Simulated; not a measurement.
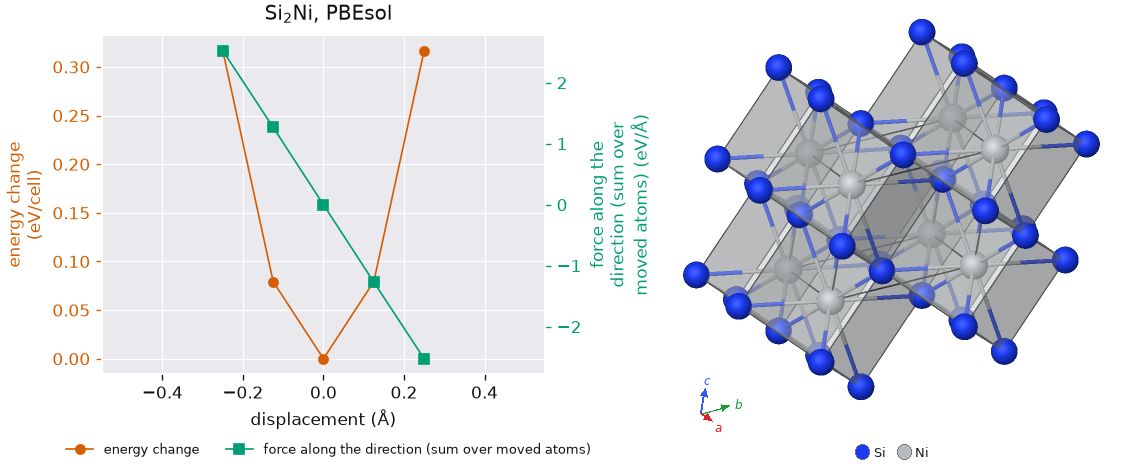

The picture above shows the energy change and force along the direction (sum over moved atoms) against displacement for Si₂Ni, space group Fm-3m (No. 225). The cell is drawn beside the plot.

Starting cell:
```xyz
3
Lattice="0.0000 2.6957 2.6957 2.6957 0.0000 2.6957 2.6957 2.6957 0.0000" Properties=species:S:1:pos:R:3 pbc="T T T"
Si    1.3479    1.3479    1.3479
Si    4.0436    4.0436    4.0436
Ni    0.0000    0.0000    0.0000
```

Calculation: all atoms of one element of a crystal moved along a line, all else fixed, by plane-wave density functional theory with PAW datasets, free energies less that of the undisturbed cell; scalar-relativistic. Level: PBEsol, no spin polarisation.

wave cutoff 420 eV; k mesh 16×16×16; occupations Gaussian; smearing width 0.15 eV; k shift (0, 0, 0) (mesh steps); start relaxed; moved element Si; direction (1, 0, 0) (Cartesian unit vector).

The points at displacement −0.375, −0.125, 0.25 and 0.5 follow from computed ones by symmetry.

The points at displacement −0.5000 Å, −0.3750 Å, 0.3750 Å, 0.4375 Å and 0.5000 Å are left out of the plot. What values does the calculation give there?

```json
{"displacement (Å)": "-0.5000", "energy change (eV/cell)": "1.24", "force along the direction (sum over moved atoms) (eV/Å)": "4.76"}
{"displacement (Å)": "-0.3750", "energy change (eV/cell)": "0.71", "force along the direction (sum over moved atoms) (eV/Å)": "3.72"}
{"displacement (Å)": "0.3750", "energy change (eV/cell)": "0.71", "force along the direction (sum over moved atoms) (eV/Å)": "-3.72"}
{"displacement (Å)": "0.4375", "energy change (eV/cell)": "0.96", "force along the direction (sum over moved atoms) (eV/Å)": "-4.27"}
{"displacement (Å)": "0.5000", "energy change (eV/cell)": "1.24", "force along the direction (sum over moved atoms) (eV/Å)": "-4.76"}
```

Caveats: no spin polarisation, a magnetic state may lie lower.

Time and hardware: 6 of the runs behind this (PBEsol single point; inputs of 3 atoms) needed 5.3 to 25 s of wall time each (median 20 s), on one thread of Intel Xeon Platinum 8259CL (Skylake/Cascade Lake). Launch command: `dft run input.yaml --threads 1 --pin off --max-ram 2560MiB --backend cpu --events-out ev --progress --plain --runs-dir out`. The hosts were shared, so the times are rough. The program was a development build.
